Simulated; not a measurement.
Take the following structure.

Space group Cmce (No. 64). a = 3.699 Å, b = 11.451 Å, c = 4.693 Å, α = 90.00°, β = 90.00°, γ = 90.00°
```tsv
atom	site	symmetry	x	y	z
As	8f	m..	0.5000	0.8945	0.4305
```

What would you see if this were drawn?

The element is arsenic. The lattice is base-centred orthorhombic and the space group Cmce (No. 64). The cell holds eight atoms. Each As atom has three As in a trigonal pyramidal arrangement at 2.50 to 2.51 Å around it. The contacts within bonding distance build As layers parallel to (010).

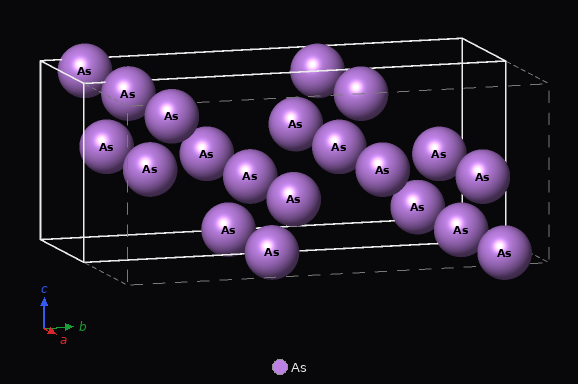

Crystal structure, spheres-only style, seen slightly off an axis. One conventional unit cell is drawn solid; the view covers 2×1×1 cells.

The initial geometry was a structure as deposited in the Crystallography Open Database, with elements exchanged, so it need not be a known form of the compound. Relaxation method: unnamed code, DFT PBE, scalar-relativistic, plane waves, PAW.

Time and hardware: the PBE cell relaxation behind this (8 atoms in its input) took 5.7 min of wall time on one thread of Intel Xeon at 2.5 GHz (Skylake/Cascade Lake), with a peak memory of 1.2 GiB. The host was shared, and the program was a development build.
